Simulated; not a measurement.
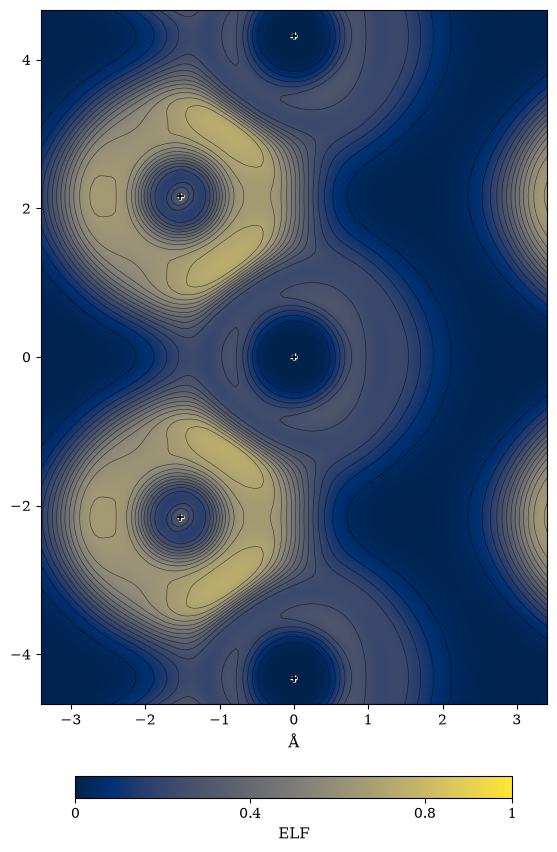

The ELF on a plane through atoms (crosses mark nuclei in the plane).

Computed with DFT PBE+D3(BJ), scalar-relativistic, plane waves, PAW.

Candidates:
A. CdTe (slab), a = 4.68 Å, b = 4.68 Å, c = 28.00 Å, α = 90.00°, β = 90.00°, γ = 120.00°. 
B. Te₂Mo, a = 3.50 Å, b = 3.50 Å, c = 13.70 Å, α = 90.00°, β = 90.00°, γ = 120.00°. Space group P6₃/mmc; computed without spin polarisation.
C. InAs, a = 6.11 Å, b = 6.11 Å, c = 6.11 Å, α = 90.00°, β = 90.00°, γ = 90.00°. Space group F-43m.

**Which candidate gave the map?**

Candidate C: InAs on the (110) plane of the conventional cell, which holds In and As. In–As (2.65 Å): the ELF peaks at about 0.75 between the atoms.

Run times: 3 timed runs behind this (inputs of 2 to 6 atoms) needed 4.5 to 60 s of wall time each, on 1 to 8 threads of various AMD EPYC, Arm Neoverse and Intel Xeon processors. The hosts were shared, and the program was a development build.
